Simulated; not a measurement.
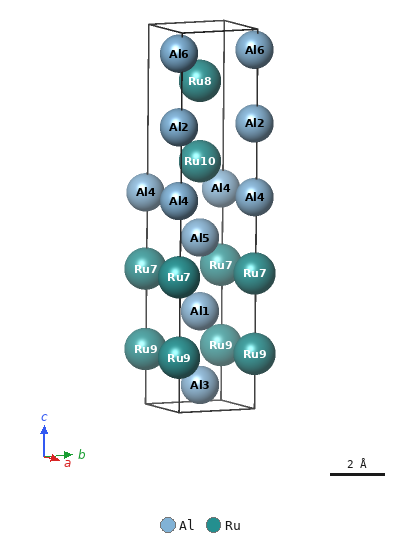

The structure (spheres-only view of the cell of the calculation, seen slightly off an axis; atoms are numbered from 1 in the order of the input).

**Al$_{3}$Ru$_{2}$: a changed input and its effect**

System: Al$_{3}$Ru$_{2}$ (P2₁/m, 10 atoms in the cell).
Method of the first run: DFT PBEsol, scalar-relativistic, plane waves, PAW, no spin polarisation.

The structure derives from a Materials Project entry. Text and figures count atoms from 1; the logs count them from 0 in places.

## Input file, the first run
```yaml
crystal:
  lattice:
    - [-3.0733627987, 0.0, 0.0]
    - [0.0, -3.0733627987, 0.0]
    - [-0.3073362799, 0.0, 14.2516646833]
  atoms:
    - { symbol: Al, position: [0.475, 0.5, 0.25] }
    - { symbol: Al, position: [0.925, 1.0, 0.75] }
    - { symbol: Al, position: [0.4943743219, 0.5, 0.0562567814] }
    - { symbol: Al, position: [0.9443743219, 1.0, 0.5562567814] }
    - { symbol: Al, position: [0.4556256781, 0.5, 0.4437432186] }
    - { symbol: Al, position: [0.9056256781, 1.0, 0.9437432186] }
    - { symbol: Ru, position: [-0.0355658413, 0.0, 0.3556584131] }
    - { symbol: Ru, position: [0.4144341587, 0.5, 0.8556584131] }
    - { symbol: Ru, position: [-0.0144341587, 0.0, 0.1443415869] }
    - { symbol: Ru, position: [0.4355658413, 0.5, 0.6443415869] }
basis:
  ecutwfc: 420
kpoints:
  mp_grid: { grid: [15, 15, 4] }
hamiltonian:
  xc: pbesol
scf:
  occupations: { method: gaussian, width: 0.15 }
output:
  forces: true
  stress: true
  eigenvalues: true
```

Launched with:
```bash
dft run input.yaml --threads 2 --pin off --max-ram 5120MiB --backend cpu --events-out ev --progress --plain --runs-dir out
```

Hardware: 2 threads of Intel Xeon @ 2.50GHz (Skylake/Cascade Lake), 64 GiB of memory available, shared host.

## Output, shortened to warnings, some set-up lines, iterations and results (the first run)
```
Basis set: ecut = 420 eV, 2637 PW (Γ), exchange–correlation on 48×48×192 points (8 copies of the dense FFT grid, shifted against one another)
Symmetry: 4 space group operations
k-points: 248 of 900
Initial density: superposition of atomic densities (neutral atoms: chi_scale 0, normalization atom), corrected by the library's trained network
[...]
SCF iter   1: F=—  HF=-26419.840379 eV  |F-HF|=—  |Δ(HF+E_count)|=         —  Δρ=4.29e-3  dr2=5.07e-2  ethr=1.77e-3  ⟨swp⟩=7.3  Hψ=49281  notcnv=0  defer=59
SCF iter   2: F=—  HF=-26419.834547 eV  |F-HF|=—  |Δ(HF+E_count)|=   5.83e-3  Δρ=2.32e-3  dr2=1.87e-2  ethr=6.18e-5  ⟨swp⟩=1.0  Hψ=14645  notcnv=0  defer=55
SCF iter   3: F=—  HF=-26419.831382 eV  |F-HF|=—  |Δ(HF+E_count)|=   3.17e-3  Δρ=4.20e-4  dr2=4.87e-4  ethr=2.28e-5  ⟨swp⟩=2.1  Hψ=16534  notcnv=0  defer=55
SCF iter   4: F=—  HF=-26419.831277 eV  |F-HF|=—  |Δ(HF+E_count)|=   1.04e-4  Δρ=1.36e-4  dr2=6.83e-5  ethr=5.94e-7  ⟨swp⟩=2.1  Hψ=19393  notcnv=0  defer=55
SCF iter   5: F=—  HF=-26419.831297 eV  |F-HF|=—  |Δ(HF+E_count)|=   1.97e-5  Δρ=3.57e-5  dr2=9.33e-6  ethr=8.32e-8  ⟨swp⟩=2.4  Hψ=20035  notcnv=0  defer=55
SCF iter   6: F=—  HF=-26419.831296 eV  |F-HF|=—  |Δ(HF+E_count)|=   1.07e-6  Δρ=9.09e-6  dr2=1.16e-6  ethr=1.14e-8  ⟨swp⟩=1.3  Hψ=11828  notcnv=0  defer=55
SCF iter   7: F=—  HF=-26419.831296 eV  |F-HF|=—  |Δ(HF+E_count)|=   6.60e-8  Δρ=4.12e-6  dr2=2.03e-7  ethr=1.42e-9  ⟨swp⟩=1.1  Hψ=11592  notcnv=0  defer=55
SCF iter   8: F=-26419.831296 eV  HF=-26419.831296 eV  |F-HF|=1.42e-8  |Δ(HF+E_count)|=   1.03e-8  Δρ=1.53e-6  dr2=1.55e-8  ethr=1.22e-10  ⟨swp⟩=9.0  Hψ=45479  notcnv=0
SCF 1 converged in 8 iterations: F = -26419.831296 eV  dr2 = 1.55e-8
SCF converged after 8 iterations
Free energy (F): -26419.831296 eV
Harris-Foulkes:  -26419.831296 eV  (|F-HF|=1.42e-8)
Internal energy: -26419.798490 eV  (E = F + TS)
E sigma→0 (E₀):  -26419.814893 eV
Entropy (-TS):   -0.032806 eV (-3.281 meV/atom)
Fermi energy:    14.740365 eV
--- Per-component energies (eV) ---
  E_band       = -530.942224
  E_kinetic    = 2225.230129
  E_local      = -8163.273277  (includes V_loc(G=0)·N_el)
  E_nonlocal   = 1446.393643
  E_hartree    = 3011.357706
  E_xc         = -1005.177630
  E_vxc        = -1143.792734  (∫ρ·V_xc dr)
  E_paw        = -16331.368372  (= ΣΔE_a)
  E_vpaw       = -918.212570  (= ΣTr[D̂ρ^β])
  E_aug_tail   = -0.000769  (compensation charges beyond the density's cutoff)
  E_ewald      = -7604.087937
  E_core_change = 1.128018  (= ΣΔE_core)
  E_smearing   = -0.032806  (= −TS)
  E_closure    = -0.000000  (closes the sum)
  Σ components = -26419.831296   (vs F -26419.831296, Δ=0.00e0)
--- Forces (eV/Å), atoms counted from 1 ---
  atom   1  Al    -0.01024576     0.00000000     0.01151001
  atom   2  Al     0.01024576     0.00000000    -0.01151001
  atom   3  Al     0.98401475     0.00000000     0.37627351
  atom   4  Al     0.00372468     0.00000000    -0.01713880
  atom   5  Al    -0.00372468     0.00000000     0.01713880
  atom   6  Al    -0.98401475     0.00000000    -0.37627351
  atom   7  Ru    -0.01992321     0.00000000    -0.00821879
  atom   8  Ru    -0.31431306     0.00000000    -0.00935383
  atom   9  Ru     0.31431306     0.00000000     0.00935383
  atom  10  Ru     0.01992321     0.00000000     0.00821879
  max |Σ_I F_I| component: 1.13e-16 eV/Å
--- Stress (GPa, compression-positive) ---
       -0.276766      -0.000000       3.248553
       -0.000000       0.671884      -0.000000
        3.248553      -0.000000       0.860267
  P = ⅓ Tr σ = 0.4185 GPa (4.185 kbar)
```

For the second run the input was changed thus:
```diff
-  mp_grid: { grid: [15, 15, 4] }
+  mp_grid: { grid: [10, 10, 3] }
+  hubbard: { sites: [{ species: Ru, l: d, u_eff: 3.0 }], double_counting: fll }
```

How does the second run compare with the first run?

The total energies belong to different models, so their difference says nothing on which is more stable or more accurate. The pressure goes from 0.42 to −1.44 GPa. The largest force goes from 1.054 to 1.148 eV/Å. The SCF takes 10 iterations against 8. The irreducible k-points go from 248 to 96. The two runs start from different initial densities, which also moves the count.

## Output, shortened to warnings, some set-up lines, iterations and results (the second run)
```
Basis set: ecut = 420 eV, 2637 PW (Γ), exchange–correlation on 48×48×192 points (8 copies of the dense FFT grid, shifted against one another)
Symmetry: 4 space group operations
k-points: 96 of 300
Initial density: superposition of atomic densities (chi_scale 0.1, normalization cell, long waves of neutral atoms under a Hubbard term (reshape's long-wave potential 0.09 eV rms, cloud 2.67 Å wide))
[...]
SCF iter   1: F=—  HF=-26412.728125 eV  |F-HF|=—  |Δ(HF+E_count)|=         —  Δρ=1.04e-1  dr2=1.89e1  ethr=3.10e-3  ⟨swp⟩=7.5  Hψ=19238  notcnv=0  defer=4
SCF iter   2: F=—  HF=-26409.593894 eV  |F-HF|=—  |Δ(HF+E_count)|=    3.13e0  Δρ=3.07e-2  dr2=1.05e0  ethr=3.10e-3  ⟨swp⟩=2.6  Hψ=10054  notcnv=0  defer=403
SCF iter   3: F=—  HF=-26409.707552 eV  |F-HF|=—  |Δ(HF+E_count)|=   1.14e-1  Δρ=1.90e-2  dr2=4.78e-1  ethr=1.29e-3  ⟨swp⟩=1.0  Hψ=5397  notcnv=0  defer=402
SCF iter   4: F=—  HF=-26409.631577 eV  |F-HF|=—  |Δ(HF+E_count)|=   7.60e-2  Δρ=3.74e-3  dr2=1.77e-2  ethr=5.83e-4  ⟨swp⟩=2.0  Hψ=7207  notcnv=0  defer=402
SCF iter   5: F=—  HF=-26409.627205 eV  |F-HF|=—  |Δ(HF+E_count)|=   4.37e-3  Δρ=7.54e-4  dr2=9.87e-4  ethr=2.16e-5  ⟨swp⟩=2.9  Hψ=8973  notcnv=0  defer=400
SCF iter   6: F=—  HF=-26409.627034 eV  |F-HF|=—  |Δ(HF+E_count)|=   1.71e-4  Δρ=2.52e-4  dr2=1.13e-4  ethr=1.20e-6  ⟨swp⟩=2.0  Hψ=6222  notcnv=0  defer=400
SCF iter   7: F=—  HF=-26409.627024 eV  |F-HF|=—  |Δ(HF+E_count)|=   1.03e-5  Δρ=1.67e-4  dr2=5.56e-5  ethr=1.38e-7  ⟨swp⟩=2.1  Hψ=8074  notcnv=0  defer=400
SCF iter   8: F=—  HF=-26409.627019 eV  |F-HF|=—  |Δ(HF+E_count)|=   4.76e-6  Δρ=5.78e-5  dr2=6.60e-6  ethr=6.77e-8  ⟨swp⟩=1.6  Hψ=6026  notcnv=0  defer=400
SCF iter   9: F=—  HF=-26409.627018 eV  |F-HF|=—  |Δ(HF+E_count)|=   9.70e-7  Δρ=1.33e-5  dr2=3.19e-7  ethr=8.05e-9  ⟨swp⟩=2.4  Hψ=6736  notcnv=0  defer=400
SCF iter  10: F=-26409.627018 eV  HF=-26409.627018 eV  |F-HF|=1.14e-8  |Δ(HF+E_count)|=   5.29e-8  Δρ=2.66e-6  dr2=1.38e-8  ethr=1.22e-10  ⟨swp⟩=11.8  Hψ=21014  notcnv=0
SCF 1 converged in 10 iterations: F = -26409.627018 eV  dr2 = 1.38e-8
SCF converged after 10 iterations
Free energy (F): -26409.627018 eV
Harris-Foulkes:  -26409.627018 eV  (|F-HF|=1.14e-8)
Internal energy: -26409.590648 eV  (E = F + TS)
E sigma→0 (E₀):  -26409.608833 eV
Entropy (-TS):   -0.036370 eV (-3.637 meV/atom)
Fermi energy:    14.526990 eV
--- Per-component energies (eV) ---
  E_band       = -532.830418
  E_kinetic    = 2232.587784
  E_local      = -8197.454819  (includes V_loc(G=0)·N_el)
  E_nonlocal   = 1450.442869
  E_hartree    = 3037.243317
  E_xc         = -1006.034266
  E_vxc        = -1145.002305  (∫ρ·V_xc dr)
  E_hubbard    = 9.974003  (on-site DFT+U / exact-exchange correction)
  E_vhub       = -26.608848  (the Hubbard potential's part of the band-sum identity)
  E_paw        = -16333.388846  (= ΣΔE_a)
  E_vpaw       = -921.289500  (= ΣTr[D̂ρ^β])
  E_aug_tail   = -0.000771  (compensation charges beyond the density's cutoff)
  E_ewald      = -7604.087937
  E_core_change = 1.128018  (= ΣΔE_core)
  E_smearing   = -0.036370  (= −TS)
  E_closure    = 0.000000  (closes the sum)
  Σ components = -26409.627018   (vs F -26409.627018, Δ=0.00e0)
--- Forces (eV/Å), atoms counted from 1 ---
  atom   1  Al    -0.00438953     0.00000000     0.01209413
  atom   2  Al     0.00438953     0.00000000    -0.01209413
  atom   3  Al     0.97452685     0.00000000     0.60724653
  atom   4  Al     0.00578670     0.00000000     0.21765499
  atom   5  Al    -0.00578670     0.00000000    -0.21765499
  atom   6  Al    -0.97452685     0.00000000    -0.60724653
  atom   7  Ru    -0.03458502     0.00000000     0.13375261
  atom   8  Ru    -0.32025537     0.00000000     0.12763537
  atom   9  Ru     0.32025537     0.00000000    -0.12763537
  atom  10  Ru     0.03458502     0.00000000    -0.13375261
  max |Σ_I F_I| component: 2.78e-17 eV/Å
--- Stress (GPa, compression-positive) ---
       -2.431284      -0.000000       3.165681
       -0.000000      -1.508073      -0.000000
        3.165681      -0.000000      -0.392889
  P = ⅓ Tr σ = -1.4441 GPa (-14.441 kbar)
Occupation matrices written to [file]
```

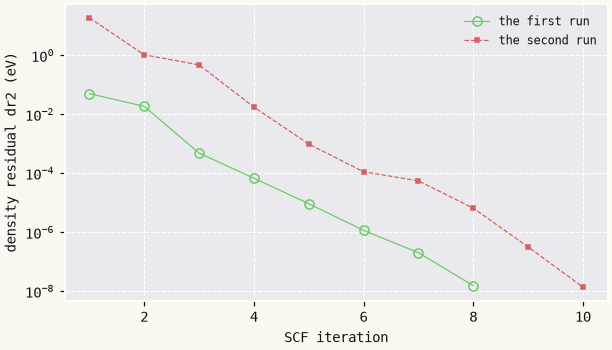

Convergence of the two runs: density residual dr2 against the SCF iteration. The first run takes 8 iterations in all, and the second run takes 10.

## The two runs side by side

| quantity | the first run | the second run |
| --- | --- | --- |
| outcome | converged | converged |
| free energy per atom (eV) | −2641.9831 | −2640.9627 |
| energy per atom, smearing taken to zero (eV) | −2641.9815 | −2640.9609 |
| gap on the mesh (eV) | 0.00 | 0.00 |
| pressure (GPa) | 0.42 | −1.44 |
| largest force (eV/Å) | 1.054 | 1.148 |
| SCF iterations | 8 | 10 |
| irreducible k-points | 248 | 96 |
| plane waves at Γ | 2637 | 2637 |
| wall time (shared host) | 43 s | 32 s |

For the second run: These settings are looser than, or depart from, a standard set-up, so the numbers are not reference values for this system.
